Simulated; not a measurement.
## Two runs on WS$_{2}$

System: WS$_{2}$ (P-1, 12 atoms in the cell).
Method of run A: DFT LDA, scalar-relativistic, plane waves, PAW, PAW set soft_1, no spin polarisation.

The structure derives from a Materials Project entry. Text and figures count atoms from 1; the logs count them from 0 in places.

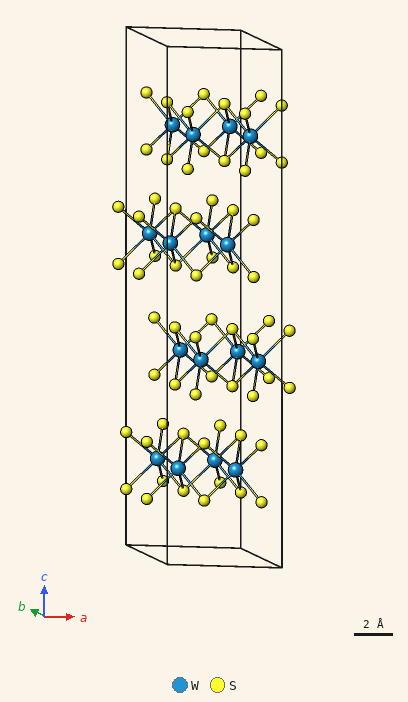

**Figure 1.** The structure as given in the input (ball-and-stick view of the 2 × 2 repeat of the cell, with the vacuum cut short, seen slightly off an axis; bonded neighbours outside the cell are drawn too). Near neighbours in the crystal (not all of them lie inside the picture): W has 6 S at 2.38 to 2.39 Å; S has 3 W at 2.38 to 2.39 Å.

### Input, run A
```yaml
crystal:
  lattice:
    - [3.1263096192, 0.0, 0.0]
    - [-1.5631548096, 2.7074635503, 0.0]
    - [0.0, 0.0, 35.284114782]
  atoms:
    - { symbol: W, position: [0.67384665, 0.2405090495, 0.4138173528] }
    - { symbol: W, position: [0.6495653935, 0.554422068, 0.7584076039] }
    - { symbol: W, position: [0.3504346065, 0.445577932, 0.2415923961] }
    - { symbol: W, position: [0.32615335, 0.7594909505, 0.5861826472] }
    - { symbol: S, position: [0.6838082313, 0.1117237017, 0.1973791553] }
    - { symbol: S, position: [0.6596415933, 0.4241549096, 0.541901565] }
    - { symbol: S, position: [0.3406500344, 0.572074868, 0.3695362285] }
    - { symbol: S, position: [0.3163160374, 0.8866697264, 0.7141196879] }
    - { symbol: S, position: [0.6836839626, 0.1133302736, 0.2858803121] }
    - { symbol: S, position: [0.6593499656, 0.427925132, 0.6304637715] }
    - { symbol: S, position: [0.3403584067, 0.5758450904, 0.458098435] }
    - { symbol: S, position: [0.3161917687, 0.8882762983, 0.8026208447] }
basis:
  ecutwfc: 420
kpoints:
  mp_grid: { grid: [12, 12, 1] }
hamiltonian:
  xc: lda
  pseudopotentials: { kind: paw, paw: { folder: soft_1 } }
scf:
  occupations: { method: gaussian, width: 0.05 }
output:
  forces: true
  stress: true
  eigenvalues: true
```

Command:
```bash
dft run input.yaml --threads 4 --pin off --max-ram 8192MiB --backend cpu --events-out ev --progress --plain --runs-dir out
```

Hardware: 4 threads of Arm Neoverse N1, 98 GiB of memory available, shared host.

### Output, shortened to warnings, some set-up lines, iterations and results (run A)
```
Warning: [file] the record states the generating functional pbe (its physics header spells it `PBE`), which answers neither for hamiltonian.xc's functional nor for the lda family's — results may be inconsistent (PPs are generated against a specific XC)
Warning: [file] the record states the generating functional pbe (its physics header spells it `PBE`), which answers neither for hamiltonian.xc's functional nor for the lda family's — results may be inconsistent (PPs are generated against a specific XC)
Basis set: ecut = 420 eV, 5769 PW (Γ)
Symmetry: 2 space group operations
k-points: 74 of 144
Initial density: superposition of atomic densities (neutral atoms: chi_scale 0, normalization atom)
[...]
SCF iter   1: F=—  HF=-47491.744049 eV  |F-HF|=—  |Δ(HF+E_count)|=         —  Δρ=3.72e-2  dr2=4.96e0  ethr=3.10e-3  ⟨swp⟩=8.5  Hψ=24963  notcnv=0
SCF iter   2: F=—  HF=-47490.350299 eV  |F-HF|=—  |Δ(HF+E_count)|=    1.39e0  Δρ=1.75e-2  dr2=1.37e0  ethr=3.10e-3  ⟨swp⟩=2.3  Hψ=7938  notcnv=0  defer=393
SCF iter   3: F=—  HF=-47490.003439 eV  |F-HF|=—  |Δ(HF+E_count)|=   3.47e-1  Δρ=7.50e-3  dr2=3.10e-1  ethr=1.32e-3  ⟨swp⟩=2.9  Hψ=7340  notcnv=0  defer=393
SCF iter   4: F=—  HF=-47489.947103 eV  |F-HF|=—  |Δ(HF+E_count)|=   5.63e-2  Δρ=2.11e-3  dr2=1.71e-2  ethr=2.98e-4  ⟨swp⟩=3.2  Hψ=8674  notcnv=0  defer=393
SCF iter   5: F=—  HF=-47489.944761 eV  |F-HF|=—  |Δ(HF+E_count)|=   2.34e-3  Δρ=4.02e-4  dr2=9.62e-4  ethr=1.64e-5  ⟨swp⟩=2.5  Hψ=8287  notcnv=0  defer=378
SCF iter   6: F=—  HF=-47489.944991 eV  |F-HF|=—  |Δ(HF+E_count)|=   2.30e-4  Δρ=1.99e-4  dr2=1.05e-3  ethr=9.25e-7  ⟨swp⟩=2.7  Hψ=8054  notcnv=0  defer=378
SCF iter   7: F=—  HF=-47489.944924 eV  |F-HF|=—  |Δ(HF+E_count)|=   6.68e-5  Δρ=8.03e-5  dr2=8.69e-5  ethr=9.25e-7  ⟨swp⟩=2.0  Hψ=5786  notcnv=0  defer=378
SCF iter   8: F=—  HF=-47489.944800 eV  |F-HF|=—  |Δ(HF+E_count)|=   1.24e-4  Δρ=2.40e-5  dr2=5.54e-6  ethr=8.36e-8  ⟨swp⟩=2.1  Hψ=6329  notcnv=0  defer=378
SCF iter   9: F=—  HF=-47489.944802 eV  |F-HF|=—  |Δ(HF+E_count)|=   1.38e-6  Δρ=8.02e-6  dr2=6.20e-7  ethr=5.32e-9  ⟨swp⟩=2.1  Hψ=7134  notcnv=0  defer=378
SCF iter  10: F=—  HF=-47489.944802 eV  |F-HF|=—  |Δ(HF+E_count)|=   1.10e-7  Δρ=6.74e-6  dr2=7.17e-7  ethr=9.62e-11  ⟨swp⟩=16.1  Hψ=27470  notcnv=0
SCF iter  11: F=-47489.944802 eV  HF=-47489.944802 eV  |F-HF|=6.99e-9  |Δ(HF+E_count)|=   7.47e-8  Δρ=1.11e-6  dr2=1.16e-8  ethr=9.62e-11  ⟨swp⟩=4.0  Hψ=20095  notcnv=0
SCF 1 converged in 11 iterations: F = -47489.944802 eV  dr2 = 1.16e-8
SCF converged after 11 iterations
Free energy (F): -47489.944802 eV
Harris-Foulkes:  -47489.944802 eV  (|F-HF|=6.99e-9)
Internal energy: -47489.944802 eV  (E = F + TS)
E sigma→0 (E₀):  -47489.944802 eV
Fermi energy:    7.091645 eV
--- Per-component energies (eV) ---
  E_band       = -1279.034855
  E_kinetic    = 2553.203694
  E_local      = -77607.952327  (includes V_loc(G=0)·N_el)
  E_nonlocal   = 207.954604
  E_hartree    = 37959.028259
  E_xc         = -1775.794069
  E_vxc        = -1598.350962  (∫ρ·V_xc dr)
  E_paw        = -37913.730575  (= ΣΔE_a)
  E_vpaw       = -751.955303  (= ΣTr[D̂ρ^β])
  E_aug_tail   = 0.000605  (compensation charges beyond the density's cutoff)
  E_ewald      = 29084.986429
  E_core_change = 2.358579  (= ΣΔE_core)
  E_smearing   = -0.000000  (= −TS)
  E_closure    = 0.000000  (closes the sum)
  Σ components = -47489.944802   (vs F -47489.944802, Δ=0.00e0)
--- Forces (eV/Å), atoms counted from 1 ---
  atom   1  W     -0.02360145     0.00816971    -0.00177490
  atom   2  W      0.02388459    -0.04524837    -0.00045932
  atom   3  W     -0.02388459     0.04524837     0.00045932
  atom   4  W      0.02360145    -0.00816971     0.00177490
  atom   5  S     -0.00615143     0.00955973    -0.00252954
  atom   6  S      0.02725703     0.01971728     0.07666013
  atom   7  S     -0.02159166     0.00104900     0.03280464
  atom   8  S     -0.01282774    -0.01120636     0.03508760
  atom   9  S      0.01282774     0.01120636    -0.03508760
  atom  10  S      0.02159166    -0.00104900    -0.03280464
  atom  11  S     -0.02725703    -0.01971728    -0.07666013
  atom  12  S      0.00615143    -0.00955973     0.00252954
  max |Σ_I F_I| component: 1.73e-17 eV/Å
--- Stress (GPa, compression-positive) ---
        0.083810       0.037873       0.427057
        0.037873       0.063589      -0.643542
        0.427057      -0.643542       0.275706
  P = ⅓ Tr σ = 0.1410 GPa (1.410 kbar)
```

The input of run B differs as follows (lines with − go, lines with + come):
```diff
+  max_iter: 75
+magnetization:
+  spin_polarized: true
+  initial_magnetization: 40
```

What does this change do to the results?

The energy is the same within 0.01 meV per atom. With spin allowed, the absolute moment of the cell comes to 0.00 μB. The SCF takes 17 iterations against 11. On the same kind of shared host run B took about 4.9 times as long.

### Output, shortened to warnings, some set-up lines, iterations and results (run B)
```
Warning: [file] the record states the generating functional pbe (its physics header spells it `PBE`), which answers neither for hamiltonian.xc's functional nor for the lda family's — results may be inconsistent (PPs are generated against a specific XC)
Warning: [file] the record states the generating functional pbe (its physics header spells it `PBE`), which answers neither for hamiltonian.xc's functional nor for the lda family's — results may be inconsistent (PPs are generated against a specific XC)
Warning: where an SCF of this run starts from atoms to list the orders of its open shells, S (sites 4, 5, 6, 7, 8, 9, 10, 11, from 0) starts with 2.00 μB on its 3p shell, in the place of the 3.33 μB that the deck gives it: its open shells can hold no more by Hund's first rule. To start from spheres of the given moment, type scf.initial_density.shell_occupations: []
WARN: the starting moments were not kept: the SCF closed with an absolute magnetisation of 2.9e-8 μB, where they sum to 40 μB in size (12 sites). That is at most 0.1 of that sum. Measured as dr2_m measures the in/out step, that magnetisation stands 1.9e-17 eV from none, at or under the dr2_threshold of 1.0e-7 eV: it is no larger than a step whose dr2_m would equal this threshold. The system may …
Basis set: ecut = 420 eV, 5769 PW (Γ)
Symmetry: 2 space group operations
k-points: 74 of 144
Initial density: superposition of atomic densities (neutral atoms: chi_scale 0, normalization atom)
[...]
SCF iter   1: F=—  HF=-47373.079055 eV  |F-HF|=—  |Δ(HF+E_count)|=         —  Δρ=3.90e-2 (↑3.90e-2 ↓3.06e-2)  dr2=1.00e1  dr2_m=2.59e0  M=40.000 μB ∫|m|=40.000 μB  β_m=0.30  …
SCF iter   2: F=—  HF=-47491.029001 eV  |F-HF|=—  |Δ(HF+E_count)|=         —  Δρ=9.06e-2 (↑9.06e-2 ↓8.56e-2)  dr2=4.51e0  dr2_m=2.03e1  M=0.002 μB ∫|m|=0.608 μB  β_m=0.30  …
SCF iter   3: F=—  HF=-47489.925045 eV  |F-HF|=—  |Δ(HF+E_count)|=    1.10e0  Δρ=6.35e-2 (↑6.35e-2 ↓5.99e-2)  dr2=2.24e0  dr2_m=9.95e0  M=0.000 μB ∫|m|=0.441 μB  β_m=0.65  …
SCF iter   4: F=—  HF=-47489.970912 eV  |F-HF|=—  |Δ(HF+E_count)|=   4.59e-2  Δρ=3.46e-3 (↑3.46e-3 ↓2.08e-3)  dr2=8.09e-2  dr2_m=3.15e-3  M=0.000 μB ∫|m|=0.035 μB  β_m=0.68  …
SCF iter   5: F=—  HF=-47489.944270 eV  |F-HF|=—  |Δ(HF+E_count)|=   2.66e-2  Δρ=9.70e-4 (↑9.70e-4 ↓7.65e-4)  dr2=8.81e-3  dr2_m=6.77e-4  M=0.000 μB ∫|m|=0.015 μB  β_m=0.76  …
[... 8 lines ...]
SCF iter  14: F=-47489.944802 eV  HF=-47489.944802 eV  |F-HF|=6.55e-11  |Δ(HF+E_count)|=  6.55e-11  Δρ=3.46e-8 (↑3.32e-8 ↓3.46e-8)  dr2=3.69e-11  dr2_m=1.80e-14  M=0.000 μB …
SCF iter  15: F=-47489.944802 eV  HF=-47489.944802 eV  |F-HF|=1.95e-9  |Δ(HF+E_count)|=  1.82e-10  Δρ=1.13e-7 (↑1.13e-7 ↓1.13e-7)  dr2=1.97e-9  dr2_m=3.27e-16  M=0.000 μB …
SCF iter  16: F=-47489.944802 eV  HF=-47489.944802 eV  |F-HF|=1.31e-10  |Δ(HF+E_count)|=  1.82e-10  Δρ=4.91e-8 (↑4.91e-8 ↓4.91e-8)  dr2=1.29e-10  dr2_m=2.87e-16  M=0.000 μB …
SCF iter  17: F=-47489.944802 eV  HF=-47489.944802 eV  |F-HF|=8.73e-11  |Δ(HF+E_count)|=    0.00e0  Δρ=1.59e-8 (↑1.58e-8 ↓1.59e-8)  dr2=1.46e-11  dr2_m=1.45e-16  M=0.000 μB …
SCF 1 converged in 17 iterations: F = -47489.944802 eV  dr2 = 1.46e-11
WARN: the starting moments were not kept: the SCF closed with an absolute magnetisation of 2.9e-8 μB, where they sum to 40 μB in size (12 sites). That is at most 0.1 of that sum. Measured as dr2_m measures the in/out step, that magnetisation stands 1.9e-17 eV from none, at or under the …
SCF converged after 17 iterations
an eigenvalue changed by more than its tolerance at an iteration that met the thresholds in force, so the SCF went on 4 times, its first undamped step at iteration 14: the last check found none over its tolerance
Magnetization: 0.0000 μB (52.0000 up, 52.0000 down)
Absolute magnetization: 0.0000 μB (∫|ρ↑−ρ↓|, with the PAW one-centre terms)
Spin contamination: 0.0000 ħ² per cell (⟨S²⟩ above its minimum at these occupations)
[...]
```

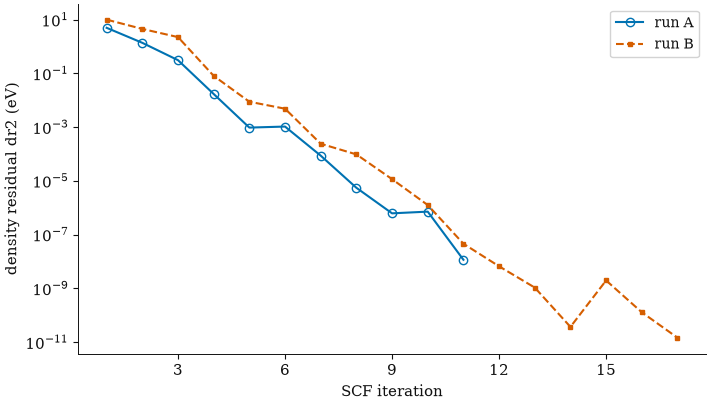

**Figure 2.** Convergence of the two runs: density residual dr2 against the SCF iteration. Run A takes 11 iterations in all, and run B takes 17.

### The two runs side by side

| quantity | run A | run B |
| --- | --- | --- |
| outcome | converged | converged |
| free energy per atom (eV) | −3957.4954 | −3957.4954 |
| gap on the mesh (eV) | 0.98 | 0.98 |
| pressure (GPa) | 0.14 | 0.14 |
| largest force (eV/Å) | 0.084 | 0.084 |
| SCF iterations | 11 | 17 |
| irreducible k-points | 74 | 74 |
| plane waves at Γ | 5769 | 5769 |
| net moment of the cell (μB) | – | 0.00 |
| absolute moment of the cell (μB) | – | 0.00 |
| wall time (shared host) | 62 s | 5 min |

For run A: Warnings: the PAW datasets were made with another functional. Spin–orbit coupling is left out, which matters for W. For run B: The input was spoiled on purpose: a spin that needn't suit the system (`magnetization`). It hardly changed the energy here: the run converged to that of the sound run within 1 meV per atom. Warnings: the PAW datasets were made with another functional; starting moments were lost or changed.
